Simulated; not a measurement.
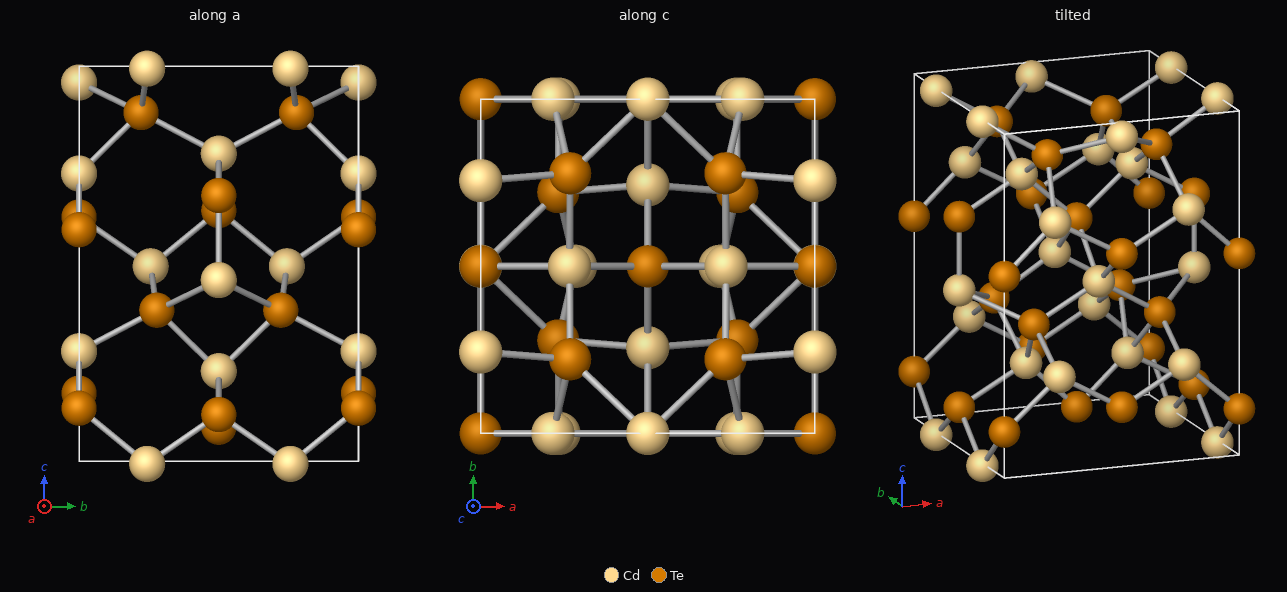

Drawn in the ball-and-stick manner and seen along the a axis, along the c axis and slightly off an axis. Lines trace the edges of the conventional unit cell.

Size of the cell: a = 9.18 Å, b = 9.18 Å, c = 12.98 Å, α = 90.00°, β = 90.00°, γ = 90.00°.

The bonds drawn are Cd–Te up to 3.60 Å (cut-off distances).

The composition is Cd7Te8.

**Give the crystal system and centring.**

Body-centred orthorhombic.

**Does the bonding give isolated units, chains, sheets or a framework?**

The bonds build a three-dimensional framework.

The structure comes from a structure as deposited in the Crystallography Open Database. Later steps of the study changed the cell or its atoms. The atoms were relaxed in a fixed cell with DFT PBEsol, scalar-relativistic, plane waves, PAW.

Time and hardware: the PBEsol relaxation behind this (15 atoms in its input) needed 16 min of wall time on 4 threads of Arm Neoverse N1, with a peak memory of 2.7 GiB. The host was shared, and the program was a development build.
